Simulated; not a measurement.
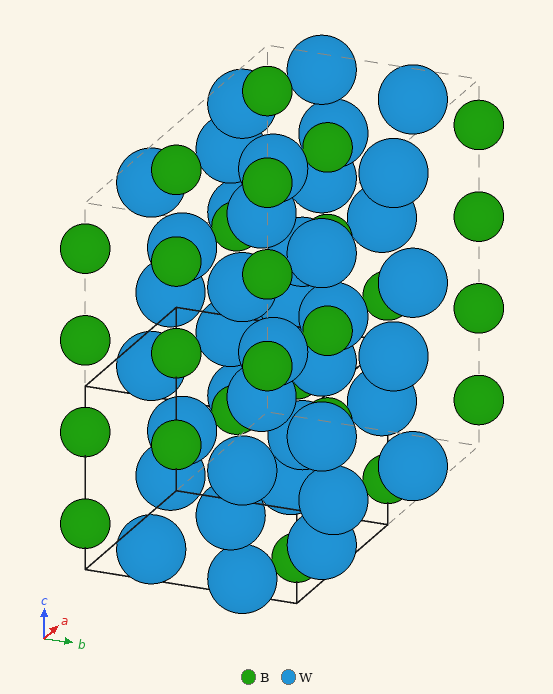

Crystal structure, spheres-only style, seen from a general direction. The picture spans 2×1×2 cells, one conventional unit cell being drawn with solid lines. Cell: a = 5.486 Å, b = 5.486 Å, c = 4.708 Å, α = 90.00°, β = 90.00°, γ = 90.00°.

Its composition is BW2. The lattice is body-centred tetragonal and the space group I4/mcm (No. 140). In the cell are 4 B, 8 W, which makes 4 formula units.

The structure was taken from a structure as deposited in the Crystallography Open Database. It was relaxed with DFT PBEsol, scalar-relativistic, plane waves, PAW under a constraint or pressure on the cell, so some stress remains.

At this level of theory the run's own cell isn't at rest (compressed, at 10 GPa), so its distances can differ from those at equilibrium, the more so the softer the solid.

Time and hardware: the run behind this (6 atoms in its input) needed 68 s of wall time on one thread of Arm Neoverse V1, with a peak memory of 0.46 GiB. The host was shared, so the time is rough. The program was a development build.
